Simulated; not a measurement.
Consider Ga$_{8}$Sb$_{8}$H$_{2}$Se (slab).

Input

```
crystal:
  lattice:
    - [8.6680824697, 0.0, 0.0]
    - [-4.3340412349, 7.5067796209, 0.0]
    - [0.0, 0.0, 23.5041123123]
  atoms:
    - { symbol: Sb, position: [0.5, 0.0, 0.3403659706] }
    - { symbol: Sb, position: [0.5, 0.5, 0.3403659706] }
    - { symbol: Sb, position: [0.0, 0.0, 0.3403659706] }
    - { symbol: Sb, position: [0.0, 0.5, 0.3403659706] }
    - { symbol: Ga, position: [0.1666666667, 0.8333333333, 0.3780054462] }
    - { symbol: Ga, position: [0.1666666667, 0.3333333333, 0.3780054462] }
    - { symbol: Ga, position: [0.6666666667, 0.8333333333, 0.3780054462] }
    - { symbol: Ga, position: [0.6666666667, 0.3333333333, 0.3780054462] }
    - { symbol: Sb, position: [0.6666666667, 0.8333333333, 0.4974351395] }
    - { symbol: Sb, position: [0.6666666667, 0.3333333333, 0.4974351395] }
    - { symbol: Sb, position: [0.1666666667, 0.8333333333, 0.4974351395] }
    - { symbol: Sb, position: [0.1666666667, 0.3333333333, 0.4974351395] }
    - { symbol: Ga, position: [0.3333333333, 0.6666666667, 0.5296857407] }
    - { symbol: Ga, position: [0.3333333333, 0.1666666667, 0.5296857407] }
    - { symbol: Ga, position: [0.8333333333, 0.6666666667, 0.5296857407] }
    - { symbol: Ga, position: [0.8333333333, 0.1666666667, 0.5296857407] }
    - { symbol: Se, position: [0.75, 0.5, 0.642006511] }
    - { symbol: H, position: [0.6925156413, 0.3555210517, 0.6879856991] }
    - { symbol: H, position: [0.8074843587, 0.6444789483, 0.6879856991] }
basis:
  ecutwfc: 420
kpoints:
  mp_grid: { grid: [3, 3, 1] }
hamiltonian:
  xc: pbe
  dispersion: d3bj
scf:
  occupations: { method: gaussian, width: 0.1 }
output:
  forces: true
  eigenvalues: true
  write_density: true
  write_potential: true
  elf: true
  volumetric_format: npy
relax:
  adjacent_minimum: "off"
  f_tol: 0.04
  max_steps: 100
  constraints: [{ sites: [0, 1, 2, 3, 4, 5, 6, 7] }]
efield:
  axis: 3
  dipole_correction: true
  ramp_width: 0.04
```

Command:

```sh
dft run input.yaml --threads 4 --pin off --max-ram 10240MiB --backend cpu --events-out ev --progress --plain --runs-dir out
```

The fields are those of the run's last geometry, not of the input's.

Theory: DFT PBE+D3(BJ), scalar-relativistic, plane waves, PAW.

### What will maps of the valence pseudo-density and electron localisation function show?

Ga–Sb (2.61 Å): ρ at the midpoint is about 0.44 e/Å³; the ELF peaks at about 0.70 between the atoms.
Ga–Sb (2.65 Å): ρ is about 0.41 e/Å³ halfway; the ELF peaks at about 0.65 between the atoms.
Ga–Sb (2.71 Å): ρ at the midpoint is about 0.36 e/Å³; the ELF peaks at about 0.65 between the atoms.
Ga–Sb (2.83 Å): ρ at the midpoint is about 0.28 e/Å³; the ELF is about 0.60 at the midpoint.

### Does the calculation give a band gap?

It has no gap at the Fermi level at this level of theory.

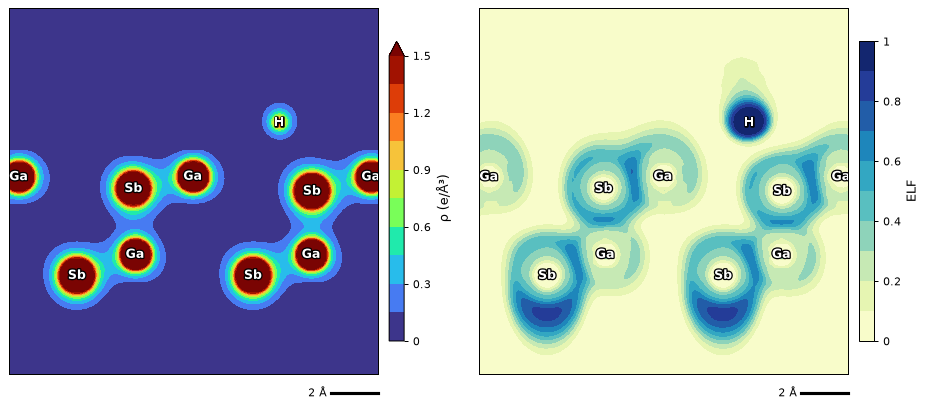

Computed valence pseudo-density and electron localisation function on the (110) plane of the calculation cell, a cut from vacuum to vacuum, in this order. 

In a PAW calculation such maps are meaningful between the atoms, not at the nuclei.

Timing: the PBE+D3(BJ) relaxation behind this (19 atoms in its input) took 17 min (wall time) on 4 threads of Intel Xeon 6975P-C (Granite Rapids), with a peak memory of 4.3 GiB. The host was shared, so the time is rough. The program was a development build.
